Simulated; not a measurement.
System: H on a slab of content NbAs₂.

The given structure:
```xyz
12
Lattice="3.4107 0.0000 0.0000 -1.7054 4.7174 0.0000 0.0000 0.0000 30.3182" Properties=species:S:1:pos:R:3 pbc="T T T"
As    0.0625    2.6384    8.5000
Nb    1.7679    1.8002   10.3894
As    1.7678    4.4872   10.9997
As    0.0625    2.3847   12.4638
Nb    1.7679    0.3543   13.0741
As    1.7678    4.2335   14.9635
As    1.7674    1.7782   15.3668
Nb    0.0635    0.9278   17.2468
As    0.0635    3.6207   17.8626
As    1.7670    1.4613   19.3939
Nb    1.7672    4.1357   19.9357
As    0.0606    2.5698   21.3316
```

One of the inputs:
```
crystal:
  lattice:
    - [3.4107075962, 0.0, 0.0]
    - [-1.7053537981, 4.7174039824, 0.0]
    - [0.0, 0.0, 32.318161977]
  atoms:
    - { symbol: As, position: [0.2979790106, 0.5592913545, 0.2630100068] }
    - { symbol: Nb, position: [0.7091408104, 0.3816149541, 0.3214768247] }
    - { symbol: As, position: [0.9939312298, 0.9511957929, 0.3403610544] }
    - { symbol: As, position: [0.2710947361, 0.5055228055, 0.3856590144] }
    - { symbol: Nb, position: [0.5558851555, 0.0751036443, 0.4045432442] }
    - { symbol: As, position: [0.9670469553, 0.8974272439, 0.4630100621] }
    - { symbol: As, position: [0.7066821167, 0.3769517557, 0.4754805979] }
    - { symbol: Nb, position: [0.1169666592, 0.1966807906, 0.5336564067] }
    - { symbol: As, position: [0.4023897228, 0.7675067945, 0.5527116892] }
    - { symbol: As, position: [0.6729735713, 0.309758301, 0.6000935267] }
    - { symbol: Nb, position: [0.9564763527, 0.8766818146, 0.616860377] }
    - { symbol: As, position: [0.2901369708, 0.5447364444, 0.66004792] }
    - { symbol: H, position: [0.2901369708, 0.5447364444, 0.7064614506] }
basis:
  ecutwfc: 420
kpoints:
  mp_grid: { grid: [9, 6, 1] }
hamiltonian:
  xc: pbe
scf:
  occupations: { method: gaussian, width: 0.1 }
output:
  forces: true
  eigenvalues: true
relax:
  adjacent_minimum: "off"
  f_tol: 0.03
  max_steps: 70
  constraints: [{ sites: [0, 1, 2, 3, 4, 5] }]
efield:
  axis: 3
  dipole_correction: true
  ramp_width: 0.04
```

Command:
```bash
dft run input.yaml --threads 4 --pin off --max-ram 10240MiB --backend cpu --events-out ev --progress --plain --runs-dir out
```

How it was computed, with an electronic-structure code: adsorption at several starting sites on a slab cut from the named crystal, one adsorbate a surface cell, the lower planes held, the adsorption energy counts from the clean slab and the free, spin-polarised adsorbate, negative where bound, plane waves with PAW datasets, Γ-centred k mesh. Level: PBE, no spin polarisation.

crystal formula NbAs2; crystal space group number 12; Miller index h 0; Miller index k 0; Miller index l 1; top plane As; bottom plane As; planes 12; surface cell (1, 1); slab thickness as cut 13.32 Å; vacuum 17 Å; surface area 16.09 Å²; wave cutoff 420 eV; k mesh 9×6×1; occupations Gaussian; smearing width 0.1 eV; boundary dipole corrected; adsorbate H.

Sites are named by a rule of distances and placed in fractions of the cell vectors a and b; the slab's top layers relax too; key: 1 = top site at (0.29, 0.55); 2 = hollow site at (0.62, 0.21).

Predict the adsorption energy of each starting site.

The adsorbate slid sideways from no. 1 (by 1.8 Å) and no. 2 (by 1.4 Å). Among these starts the lowest is no. 2, at −2.359 eV; no. 1 is 0.107 eV higher.

```tsv
starting site	adsorption energy (eV)	height over highest slab atom (Å)	lateral move (Å)	dipole change (e Å)
no. 1	-2.252	0.824	1.81	-0.012
no. 2	-2.359	0.071	1.42	-0.017
```

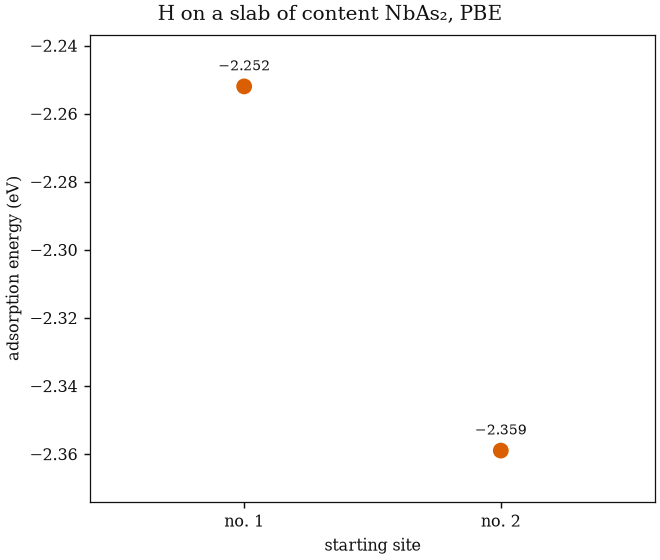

Caveats: k mesh lowers the symmetry; xc potential rough in thin density.

Timing: 3 timed runs behind this (PBE relaxation; inputs of 12 to 13 atoms) took 8.4 to 23 min of wall time each, on 4 threads of Arm Neoverse V2. The hosts were shared, and the program was a development build.
